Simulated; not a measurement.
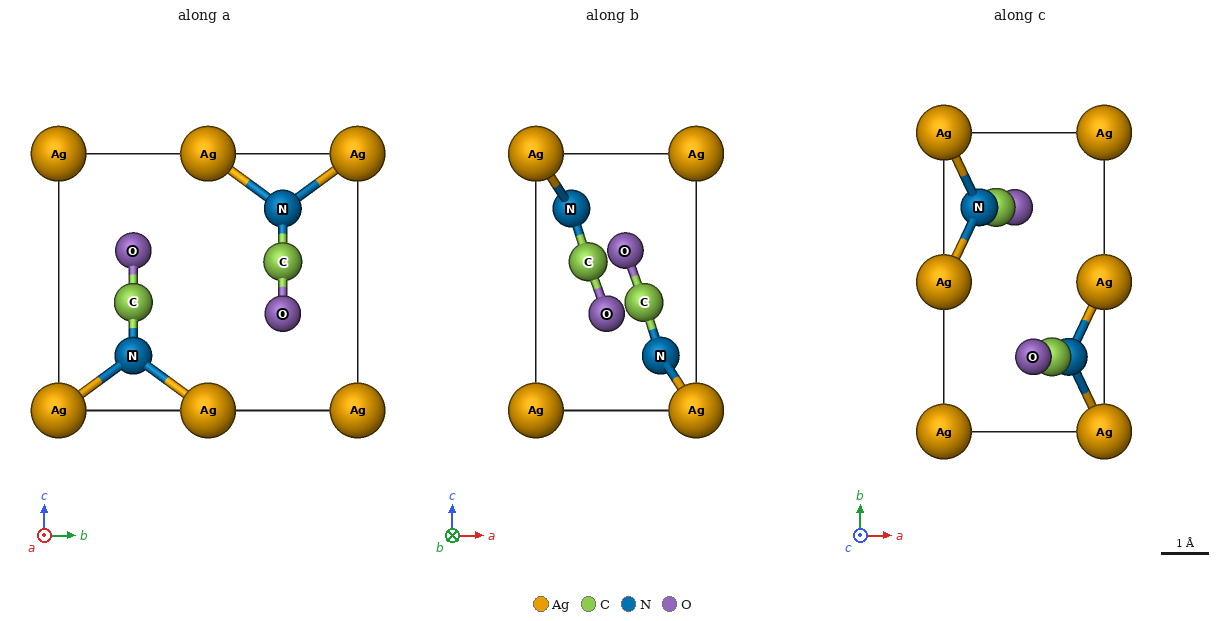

The crystal in a ball-and-stick representation, seen along the a axis, along the b axis and along the c axis. The conventional unit cell is outlined; an atom on or near a face, edge or corner is repeated at each equivalent position.

The cell is given by a = 3.416 Å, b = 6.372 Å, c = 5.473 Å, α = 90.00°, β = 90.00°, γ = 90.00°.

The composition is AgCNO.

Question: Which of the 230 space groups is it?

Answer: P2_1/m (No. 11), with Ag on 2a, C on 2e, N on 2e and O on 2e.

Question: What does the coordination shell of O look like?

Answer: One C at about 1.2 Å.

Question: How do the bonded atoms link up through the crystal?

Answer: The bonds build AgCNO chains along [010].

The initial geometry was a structure based on an entry of the Crystallography Open Database. Earlier steps of the study may have refined or changed the cell and positions. It went into a calculation with the program.

At this level of theory the cell isn't at rest (compressed, at 4 GPa and force components up to 1.8 eV/Å), so its distances can differ from those at equilibrium, the more so the softer the solid.

The PBE+D3(BJ) single point behind this (8 atoms in its input) took 5.3 s (wall time) on 2 threads of Arm Neoverse V1, with a peak memory of 0.47 GiB. The command was `dft run input.yaml --threads 2 --pin off --max-ram 5120MiB --backend cpu --events-out ev --progress --plain --runs-dir out`. The host was shared with other jobs. The program was a development build.
